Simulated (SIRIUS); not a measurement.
# A series of single points on Ti

System: Ti (Fm-3m, 1 atom in the cell).
Method: Kohn-Sham DFT of a periodic cell, PBEsol, dojo-sr-pbesol-0.4.1-standard, no spin polarisation (SIRIUS 7.12.0).

The 7 runs differ only in the geometry, by an even scaling of the cell at fixed fractional positions. The structure derives from an entry of the Crystallography Open Database.

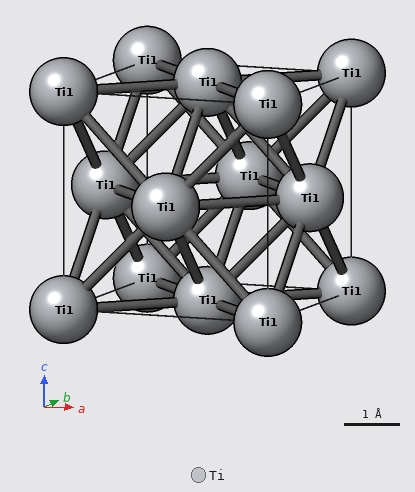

Figure 1. The structure of run 4 (ball-and-stick view of the cell 4 times as large as that of the calculation, set on its symmetry axes, seen slightly off an axis; atoms are numbered from 1 in the order of the input). An atom can appear more than once, as a periodic image.

**Input of run 4**
```
{
  "control": {
    "processing_unit": "cpu",
    "verbosity": 2,
    "num_bands_to_print": 13,
    "print_forces": true,
    "print_stress": true
  },
  "parameters": {
    "electronic_structure_method": "pseudopotential",
    "xc_functionals": ["XC_GGA_X_PBE_SOL", "XC_GGA_C_PBE_SOL"],
    "gk_cutoff": 9.2,
    "pw_cutoff": 18.4,
    "ngridk": [11, 11, 11],
    "shiftk": [0, 0, 0],
    "smearing": "fermi_dirac",
    "smearing_width": 0.0018374661,
    "num_bands": 13,
    "num_mag_dims": 0,
    "num_dft_iter": 100,
    "energy_tol": 1e-08,
    "density_tol": 1e-06
  },
  "iterative_solver": {
    "type": "davidson",
    "min_tolerance": 1e-10
  },
  "mixer": {
    "type": "anderson",
    "beta": 0.7,
    "max_history": 8
  },
  "settings": {
    "tol_ne": 1e-10,
    "pseudo_grid_cutoff": 6.5
  },
  "unit_cell": {
    "lattice_vectors": [
      [0.0, 3.83614403299, 3.83614403299],
      [3.83614403299, 0.0, 3.83614403299],
      [3.83614403299, 3.83614403299, 0.0]
    ],
    "atom_coordinate_units": "lattice",
    "atom_types": ["Ti"],
    "atom_files": {
      "Ti": "Ti.json"
    },
    "atoms": {
      "Ti": [
        [0.0, 0.0, 0.0]
      ]
    }
  }
}
```

Command:
```bash
upf_to_json Ti.upf
OMP_NUM_THREADS=1 sirius.scf --input=sirius.json --output=out.json --task=0
```

Run 6 differs from it as follows:
```diff
-      [0.0, 3.83614403299, 3.83614403299],
-      [3.83614403299, 0.0, 3.83614403299],
-      [3.83614403299, 3.83614403299, 0.0]
+      [0.0, 3.886625401518, 3.886625401518],
+      [3.886625401518, 0.0, 3.886625401518],
+      [3.886625401518, 3.886625401518, 0.0]
```

**Results, with one run withheld**

| run | volume per atom (Å³) | free energy per atom, from the lowest run given (meV) | pressure (GPa) |
| --- | --- | --- | --- |
| 1 | 15.727 | 20.22 | 7.27 |
| 2 | 16.062 | 8.02 | 4.44 |
| 3 | 16.396 | 1.44 | 1.87 |
| 4 | 16.731 | 0.00 | −0.48 |
| 5 | 17.065 | 3.24 | −2.62 |
| 6 | 17.400 | ? | ? |
| 7 | 17.735 | 22.20 | −6.37 |

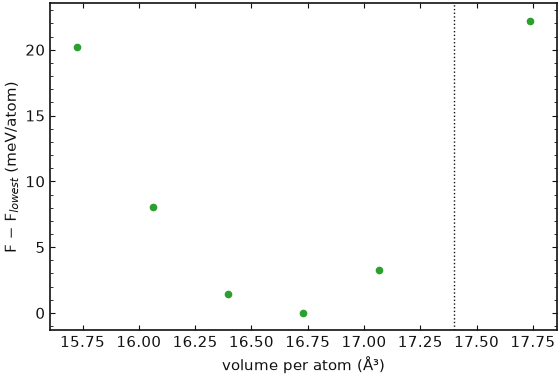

Figure 2. Free energy per atom of the runs given; the dotted line marks run 6.

Fit the runs given and predict run 6.

A cubic polynomial in V^(−2/3) (the Birch–Murnaghan form), fitted to the 6 runs given, misses them by at most 0.01 meV per atom. With x = V^(−2/3) − 0.15369 Å⁻², it reads F = −0.0074254 + 453.2 x + 5.6523e+05 x² − 8.5556e+05 x³ (meV per atom). At run 6 it gives 10.76 meV per atom, and the run itself gives 10.76. The slope of the fit gives a pressure −dF/dV of −4.56 GPa there, and the run prints −4.58 GPa. The fit has its minimum at 16.662 Å³ per atom, where V d²F/dV² gives 114 GPa: the bulk modulus at this level, since symmetry fixes the shape and the positions.

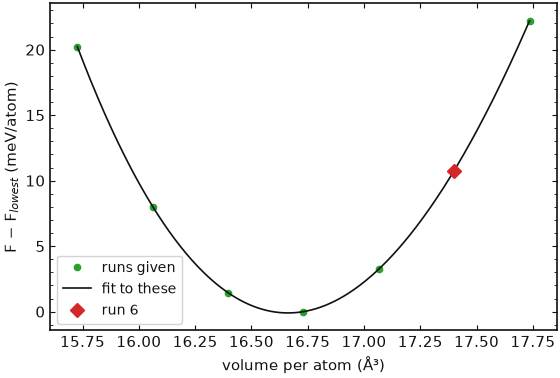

Figure 3. The fit and the withheld run.

**Some lines of the output (run 6)**
```
[...]
[find] Efermi                         :       0.48274320
[find] Total energy                   :     -59.29822230 (Ha),    -118.59644460 (Ry)
[find] Free energy (E-TS)             :     -59.29868989 (Ha),    -118.59737977 (Ry)
[find] Efermi                         :       0.48276216
[find] Total energy                   :     -59.29822234 (Ha),    -118.59644468 (Ry)
[find] Free energy (E-TS)             :     -59.29868990 (Ha),    -118.59737979 (Ry)
[find] Efermi                         :       0.48275628
[find] Total energy                   :     -59.29822238 (Ha),    -118.59644475 (Ry)
[find] Free energy (E-TS)             :     -59.29868990 (Ha),    -118.59737980 (Ry)
[find] Efermi                         :       0.48275020
[find] Total energy                   :     -59.29822236 (Ha),    -118.59644472 (Ry)
[find] Efermi                         :       0.48275359
[find] Efermi                         :       0.48275360
[find] Efermi                         :       0.48275331
```

Time and hardware: 7 timed runs behind this (PBEsol single point) needed 20 to 31 s of wall time each (median 26 s), on one thread of AMD EPYC 7R13 (Zen 3). The hosts were shared with other jobs.
